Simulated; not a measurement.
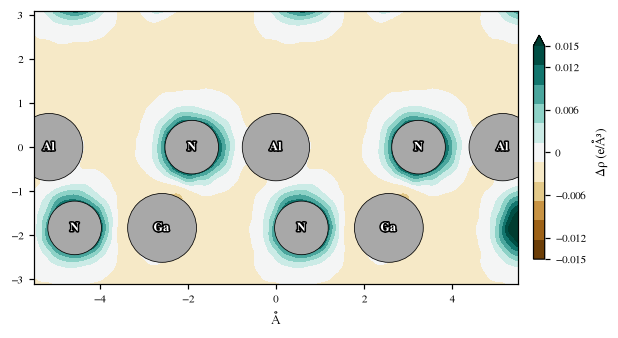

AlGaN2. Difference of the valence pseudo-densities of two functionals at the same geometry, on the (110) plane of the calculation cell: PBE less PBEsol.

Space group P3m1; a structure taken from a database or generated by program, which may or may not match a known phase.

Both computed with an electronic-structure code (plane waves, PAW), on the same k-point mesh. Grey discs cover the atomic cores.

Q: Where does the change of functional move the electrons?

A: Against PBEsol, PBE gives more density around N (+0.005 e/Å³ on average at 0.8 Å from the nucleus).

Timing: of two timed runs behind this (inputs of 4 atoms), the shorter took 46 s of wall time and the longer 47 s, on one thread of Intel Xeon 6975P-C (Granite Rapids). The hosts were shared, and the program was a development build.
